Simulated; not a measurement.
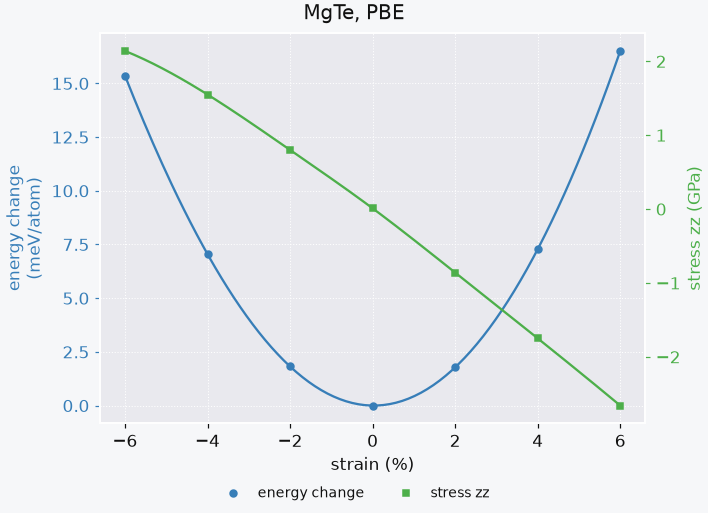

Plotted: energy change and stress zz against strain for MgTe, space group P6_3mc (No. 186).

Cell as given: a = 4.610 Å, b = 4.610 Å, c = 7.496 Å, α = 90.00°, β = 90.00°, γ = 120.00°; 4 atoms.

Computed with an electronic-structure code: energy, stress and cell of a relaxed crystal along a series of strains, atoms and what the cell freedom names relaxed within the symmetry; stress is positive in compression; plane waves with PAW datasets, Γ-centred k mesh; energies extrapolated to zero smearing. Level: PBE, no spin polarisation.

wave cutoff 420 eV; k mesh 6×6×4; occupations Gaussian; smearing width 0.02 eV; strain kind uniaxial along c; cell freedom lengths a and b free, angles held.

Is the given structure stable along this path?

Answer. Yes: the energy rises on both sides of the starting structure, which is therefore a minimum along this path.

What does the stress zz do across the range?

Answer. It falls from 2.14 GPa at strain −6 % to −2.66 GPa at 6 %, and changes sign near 0 %.

Wall time of the runs with 4 atoms in the input: PBE single point, 9.5 s; PBE cell relaxation (6 runs), 65 to 80 s each. They ran on one thread of Arm Neoverse V1. Each time covers all that its run computed. The hosts were shared with other jobs. The program was a development build.
